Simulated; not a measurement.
Input file:

```
crystal:
  lattice:
    - [4.52, 0.0, 0.0]
    - [-2.26, 3.9144348251, 0.0]
    - [0.0, 0.0, 7.33]
  atoms:
    - { symbol: Te, position: [0.6666666667, 0.3333333333, 0.885] }
    - { symbol: Te, position: [0.3333333333, 0.6666666667, 0.385] }
    - { symbol: Mg, position: [0.6666666667, 0.3333333333, 0.5] }
    - { symbol: Mg, position: [0.3333333333, 0.6666666667, 0.0] }
hamiltonian:
  xc: pbe
  pseudopotentials: { kind: paw }
kpoints:
  mp_grid: { grid: [7, 7, 4] }
scf:
  occupations: { method: gaussian, width: 0.03 }
output:
  forces: true
  stress: true
  eigenvalues: true
  write_density: true
  write_potential: true
  elf: true
  volumetric_format: npy
```

Command:

```sh
dft run input.yaml --threads 2 --pin off --max-ram 5632MiB --backend cpu --events-out ev --progress --plain --runs-dir out
```

Below, planes, directions and counts refer to the conventional cell (a = 4.52 Å, b = 4.52 Å, c = 7.33 Å, α = 90.00°, β = 90.00°, γ = 120.00°).

Space group P6₃mc; computed pressure about 2 GPa in this cell.

Level of theory: Kohn-Sham DFT of a periodic cell, PBE, built-in PAW.

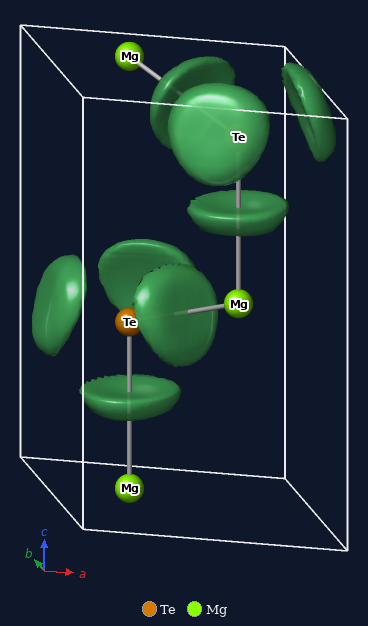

MgTe. Isosurface of the ELF at 0.75 (green), seen slightly off an axis. Core shells and regions of very low density are left out. Sticks mark near contacts.

In a PAW calculation such maps are meaningful between the atoms, not at the nuclei.

Where are the electrons localised?

At this value the surface marks out eight lobes of the valence shell of Te pointing towards Mg (polar bonds), counted in one cell of 4 atoms. Regions shared between cells count once.

Values along the shortest contacts:
Mg–Te (2.74 Å): the ELF peaks at about 0.85 in the valence shell of Te, 1.4 Å from its nucleus, and is about 0.85 at the midpoint. Mg–Te (2.82 Å): the ELF peaks at about 0.85 in the valence shell of Te, 1.4 Å from its nucleus, and is about 0.85 at the midpoint.

Does the calculation make it a metal, or give it a gap?

It is gapped, with a Kohn–Sham gap of 2.6 eV on the k-point mesh (the band edges may lie off the mesh, which would make the gap smaller).
